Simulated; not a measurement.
## Electronic structure of Al2Ru in real space

The calculation's input:

```
crystal:
  lattice:
    - [-1.5606788822, 1.5606788822, 4.2115520733]
    - [1.5606788822, -1.5606788822, 4.2115520733]
    - [1.5606788822, 1.5606788822, -4.2115520733]
  atoms:
    - { symbol: Al, position: [0.6590760825, 0.6590760825, 0.0] }
    - { symbol: Al, position: [0.3409239175, 0.3409239175, 0.0] }
    - { symbol: Ru, position: [0.0, 0.0, 0.0] }
basis:
  ecutwfc: 420
kpoints:
  mp_grid: { grid: [24, 24, 24] }
hamiltonian:
  xc: pbesol
scf:
  occupations: { method: gaussian, width: 0.15 }
output:
  forces: true
  stress: true
  eigenvalues: true
  write_density: true
  write_potential: true
  elf: true
  volumetric_format: npy
```

Run with:

```sh
dft run input.yaml --threads 1 --pin off --max-ram 2560MiB --backend cpu --events-out ev --progress --plain --runs-dir out
```

Below, planes, directions and counts refer to the conventional cell (a = 3.12 Å, b = 3.12 Å, c = 8.42 Å, α = 90.00°, β = 90.00°, γ = 90.00°).

Space group I4/mmm; a structure from a database of computed crystals, not necessarily the ambient phase; computed without spin polarisation.

Method: DFT PBEsol, scalar-relativistic, plane waves, PAW.

In a PAW calculation such maps are meaningful between the atoms, not at the nuclei.

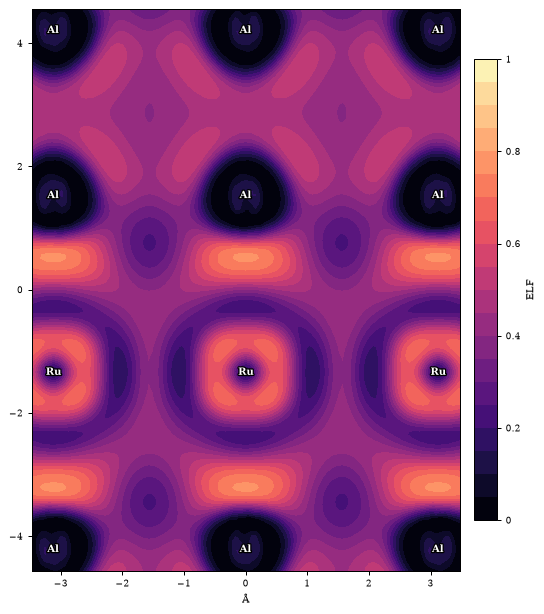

Figure 1. Electron localisation function on the (010) plane of the conventional cell.

Question: What do the fields say about this system?

Answer:
- The section cuts through Al and Ru sites.
- Al–Al (2.68 Å): the ELF is about 0.50 at the midpoint.
- Al–Ru (2.87 Å): the ELF is about 0.50 at the midpoint.
- The features right at Ru lie inside the PAW spheres, where the map follows smoothed inner orbitals and isn't to be read closely.

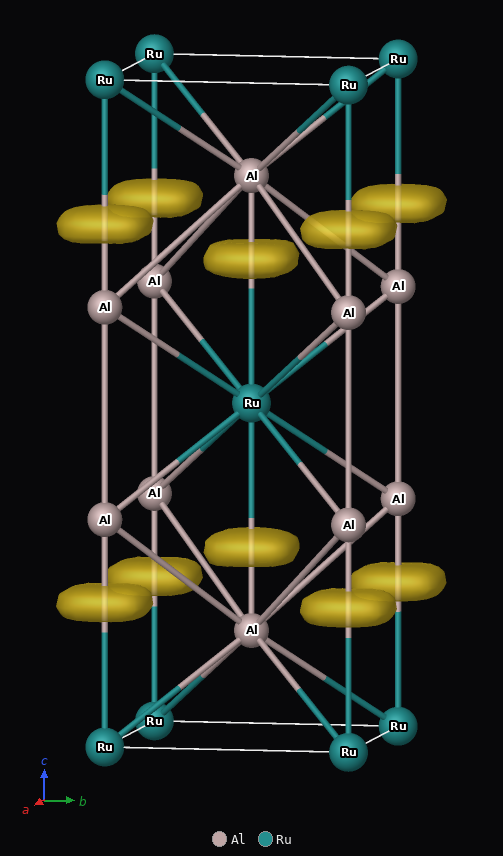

Figure 2. Isosurface of the electron localisation function at 0.65 (yellow), seen slightly off an axis. Core shells and regions of very low density are left out. Sticks mark near contacts.

Question: Identify the bonds, lone pairs and shells in this picture.

Answer: At this value the surface marks out four lobes of the valence shell of Al pointing towards Ru (polar bonds), counted in one cell of 6 atoms. Regions shared between cells count once. Profiles from the grid: Al–Ru (2.58 Å): the ELF is about 0.40 at the midpoint.

Question: Metal or insulator at this level of theory?

Answer: It has no gap at the Fermi level in this calculation.

Cost: the PBEsol single point behind this (3 atoms in its input) took 43 s on one thread of Intel Xeon Platinum 8375C (Ice Lake), with a peak memory of 0.84 GiB. The host was shared, and the program was a development build.
